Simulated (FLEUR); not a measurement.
# Energy of SnO₂ along an even scaling of the cell

System: SnO₂ (R-3m, 3 atoms in the cell).
Method: Kohn-Sham DFT of a periodic cell, LDA, all-electron, no spin polarisation (FLEUR MaX-R8.1 (later development tree)).

The 5 runs differ only in the geometry, by an even scaling of the cell at fixed fractional positions. The structure derives from a Materials Project entry.

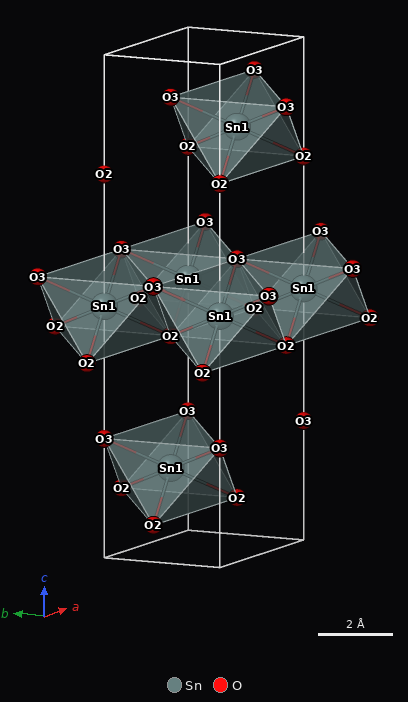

Figure 1. The structure of run 3 (polyhedral view of the cell 3 times as large as that of the calculation, set on its symmetry axes, seen at an oblique angle; polyhedra are completed across the faces of the cell; atoms are numbered from 1 in the order of the input). An atom can appear more than once, as a periodic image.

## Input of run 3
```
<?xml version="1.0" encoding="UTF-8" standalone="no"?>
<fleurInput fleurInputVersion="0.39">
   <comment>
      SnO2                                                                                                
   </comment>
   <calculationSetup>
      <cutoffs Kmax="4.77" Gmax="14.8" GmaxXC="14.8" numbands="0"/>
      <scfLoop itmax="60" minDistance="0.00001" maxIterBroyd="15" imix="Anderson" alpha="0.05" precondParam="0.0" spinf="2.0" sdNocoIR="T"/>
      <coreElectrons ctail="T" frcor="F" kcrel="0" coretail_lmax="0"/>
      <xcFunctional name="vwn" relativisticCorrections="F"/>
      <magnetism jspins="1"/>
      <soc l_soc="F" theta="0.0" phi="0.0" spav="F"/>
      <expertModes spex="0" secvar="F"/>
      <geometryOptimization l_f="F" forcealpha="1.0" forcemix="BFGS" epsdisp="0.00001" epsforce="0.00001"/>
      <ldaU l_linMix="F" mixParam="0.05" spinf="1.0"/>
   </calculationSetup>
   <cell>
      <bzIntegration valenceElectrons="34.0" mode="hist" fermiSmearingEnergy="0.00183747">
         <kPointListSelection listName="default-1"/>
         <!-- k-points included here -->
         <xi:include xmlns:xi="http://www.w3.org/2001/XInclude" href="kpts.xml"> </xi:include>
      </bzIntegration>
      <!-- symmetry operations included here -->
      <xi:include xmlns:xi="http://www.w3.org/2001/XInclude" href="sym.xml"> </xi:include>
      <bulkLattice scale="1.0000000000">
         <bravaisMatrix>
            <row-1>    3.0558630301151921     1.7643033430976782     9.0718052195458192</row-1>
            <row-2>   -3.0558630301151921     1.7643033430976782     9.0718052195458192</row-2>
            <row-3>    0.0000000000000000    -3.5286066861953564     9.0718052195458192</row-3>
         </bravaisMatrix>
      </bulkLattice>
   </cell>
   <atomSpecies>
      <species name="Tin (Sn)" element="Sn" atomicNumber="50">
         <mtSphere radius="2.09" gridPoints="715" logIncrement="0.018"/>
         <atomicCutoffs lmax="9" lnonsphr="9"/>
         <electronConfig flipSpins="F">
            <coreConfig>(1s1/2) (2s1/2) (2p1/2) (2p3/2) (3s1/2) (3p1/2) (3p3/2) (3d3/2) (3d5/2)</coreConfig>
            <valenceConfig>(4s1/2) (4p1/2) (4p3/2) (5s1/2) (4d3/2) (4d5/2) (5p1/2) (5p3/2)</valenceConfig>
            <stateOccupation state="(5p1/2)" spinUp="0.333333" spinDown="0.333333"/>
            <stateOccupation state="(5p3/2)" spinUp="0.666667" spinDown="0.666667"/>
         </electronConfig>
         <energyParameters s="5" p="5" d="4" f="4"/>
         <lo type="SCLO" l="0" n="4" eDeriv="0"/>
         <lo type="SCLO" l="1" n="4" eDeriv="0"/>
         <lo type="SCLO" l="1" n="4" eDeriv="1"/>
         <lo type="SCLO" l="2" n="4" eDeriv="2"/>
         <lo type="SCLO" l="3" n="4" eDeriv="2"/>
      </species>
      <species name="Oxygen (O)" element="O" atomicNumber="8">
         <mtSphere radius="1.51" gridPoints="517" logIncrement="0.021"/>
         <atomicCutoffs lmax="8" lnonsphr="8"/>
         <electronConfig flipSpins="F">
            <coreConfig>(1s1/2)</coreConfig>
            <valenceConfig>(2s1/2) (2p1/2) (2p3/2)</valenceConfig>
            <stateOccupation state="(2p1/2)" spinUp="0.666667" spinDown="0.666667"/>
            <stateOccupation state="(2p3/2)" spinUp="1.333333" spinDown="1.333333"/>
         </electronConfig>
         <energyParameters s="2" p="2" d="3" f="4"/>
         <lo type="SCLO" l="0" n="2" eDeriv="2"/>
         <lo type="SCLO" l="1" n="2" eDeriv="2"/>
         <lo type="SCLO" l="2" n="3" eDeriv="2"/>
      </species>
   </atomSpecies>
   <atomGroups>
      <atomGroup species="Tin (Sn)">
         <relPos label="                   1">1.000/2.000 1.000/2.000 1.000/2.000</relPos>
         <force calculate="T" relaxXYZ="TTT"/>
      </atomGroup>
      <atomGroup species="Oxygen (O)">
         <relPos label="                   2">-.2371700000 -.2371700000 -.2371700000</relPos>
         <relPos label="                   3">.2371700000 .2371700000 .2371700000</relPos>
         <force calculate="T" relaxXYZ="TTT"/>
      </atomGroup>
   </atomGroups>
   <output dos="F" band="F" slice="F">
      <checks vchk="F" cdinf="F"/>
      <bandDOS minEnergy="-.5*Htr" maxEnergy="0.5*Htr" sigma="0.015" storeEVData="T"/>
      <vacuumDOS vacdos="F" integ="F" star="F" nstars="0" locx1="0.0" locy1="0.0" locx2="0.0" locy2="0.0" nstm="0" tworkf="0.0"/>
      <unfoldingBand unfoldBand="F" supercellX="1" supercellY="1" supercellZ="1"/>
      <plotting iplot="0" polar="F">
         <plot TwoD="T" vec1="  1.0  0.0  0.0" vec2="  0.0  1.0  0.0" vec3="  0.0  0.0  1.0" zero="  0.0  0.0  0.0" file="plot"/>
      </plotting>
      <chargeDensitySlicing numkpt="0" minEigenval="0.0" maxEigenval="0.0" nnne="0" pallst="F"/>
      <specialOutput eonly="F"/>
      <moessbauerParams electricFieldGradient="T" isomerShift="T" coreHyperfine="T" valenceHyperfine="T"/>
      <magneticCircularDichroism mcd="F" energyLo="-10.0" energyUp="0.0"/>
   </output>
  <!-- We include the file relax.xml here to enable relaxations (see documentation) -->
  <xi:include xmlns:xi="http://www.w3.org/2001/XInclude" href="relax.xml"> <xi:fallback/> </xi:include>
</fleurInput>
```

Command:
```bash
inpgen -f crystal.txt -profile fastHighL; fleur_MPI
```

Lattice vectors (Å) and fractional positions of run 3:
```
   1.617093    0.933629    4.800593
  -1.617093    0.933629    4.800593
   0.000000   -1.867258    4.800593
Sn  0.500000  0.500000  0.500000
O   0.762830  0.762830  0.762830
O   0.237170  0.237170  0.237170
```

Run 2 has the same physical settings and fractional positions; its lattice vectors (Å) are:
```
   1.595238    0.921011    4.735712
  -1.595238    0.921011    4.735712
   0.000000   -1.842022    4.735712
```

## Results, with one run withheld

| run | volume per atom (Å³) | free energy per atom, from the lowest run given (meV) | gap on the mesh (eV) |
| --- | --- | --- | --- |
| 1 | 13.626 | 0.00 | 2.19 |
| 2 | 13.916 | ? | ? |
| 3 | 14.496 | 27.50 | 1.77 |
| 4 | 15.075 | 69.32 | 1.54 |
| 5 | 15.365 | 95.66 | 1.43 |

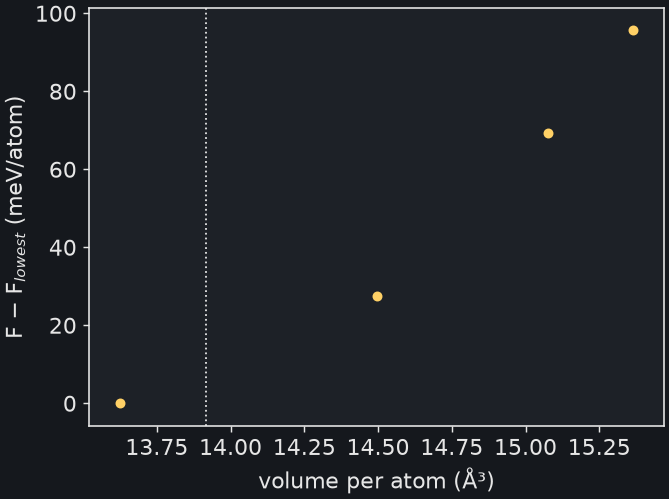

Figure 2. Free energy per atom of the runs given; the dotted line marks run 2.

Estimate the energy of run 2 from the others.

A quadratic polynomial in V^(−2/3) (the Birch–Murnaghan form), fitted to the 4 runs given, misses them by at most 0.11 meV per atom. With x = V^(−2/3) − 0.16729 Å⁻², it reads F = 34.768 − 8353.4 x + 5.0076e+05 x² (meV per atom). At run 2 it gives 3.82 meV per atom, and the run itself gives 3.74. The fit has no minimum inside this range. The gap on the mesh goes, without turning, from 2.19 eV in run 1 to 1.43 eV in run 5; run 2 has 2.04 eV. These are gaps of this functional on this mesh, which can miss the band edges; they aren't the measured gap.

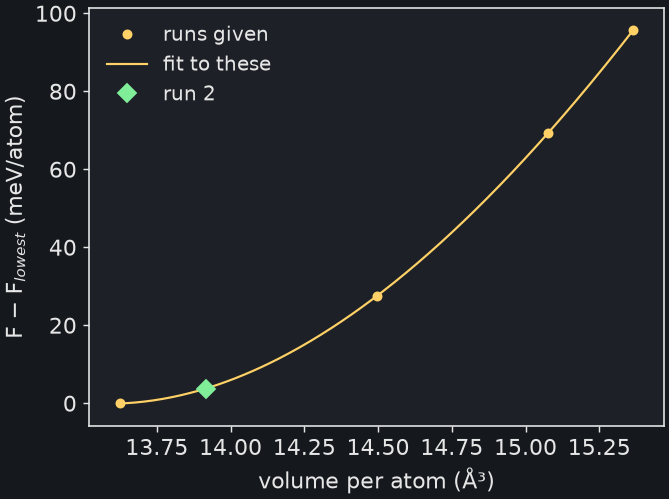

Figure 3. The fit and the withheld run.

## Output (run 2)
```
Welcome to FLEUR        (www.flapw.de)
      MaX-Release 8.1          (www.max-centre.eu)

 ========== k-point set info ==========
 Selected k-point list: default-1
 k-point list type: mesh
 10 x 10 x 10
 Number of k points: 116

 ------------Calculation Setup---------------------------
 Number of MPI-tasks      :            1
 Number of PE/node        :            1
 Number of OMP-threads    :            1
 Most efficient MPI parallelization for:
           1           2           4          29          58         116
 Additional eigenvalue parallelization possible
 Number of basis functions:          637
 Approximate size of matrices (H+S) per k-point:         0.006 GB
 --------------------------------------------------------

 Iteration:     1   Distance:      23.56532091 me/bohr^3

 Iteration:     2   Distance:      20.09499177 me/bohr^3

 Iteration:     3   Distance:       7.50803971 me/bohr^3

 Iteration:     4   Distance:       4.14139342 me/bohr^3

 Iteration:     5   Distance:       1.45794988 me/bohr^3

 Iteration:     6   Distance:       0.34281898 me/bohr^3

 Iteration:     7   Distance:       0.29618655 me/bohr^3

 Iteration:     8   Distance:       0.04379532 me/bohr^3

 Iteration:     9   Distance:       0.02651824 me/bohr^3

 Iteration:    10   Distance:       0.00926473 me/bohr^3

 Iteration:    11   Distance:       0.00203489 me/bohr^3

 Iteration:    12   Distance:       0.00180828 me/bohr^3

 Iteration:    13   Distance:       0.00011917 me/bohr^3

 Iteration:    14   Distance:       0.00003612 me/bohr^3

 Iteration:    15   Distance:       0.00000616 me/bohr^3

 ********************************************************************
 Run finished successfully
 Stop message:
   all done
 ********************************************************************
```

Timing: 5 timed runs behind this (LDA equation of state; inputs of 3 atoms) needed 3.6 to 4.5 min of wall time each (median 4.1 min), on one thread of Arm Neoverse V2. The hosts were shared with other jobs, which can slow a run.
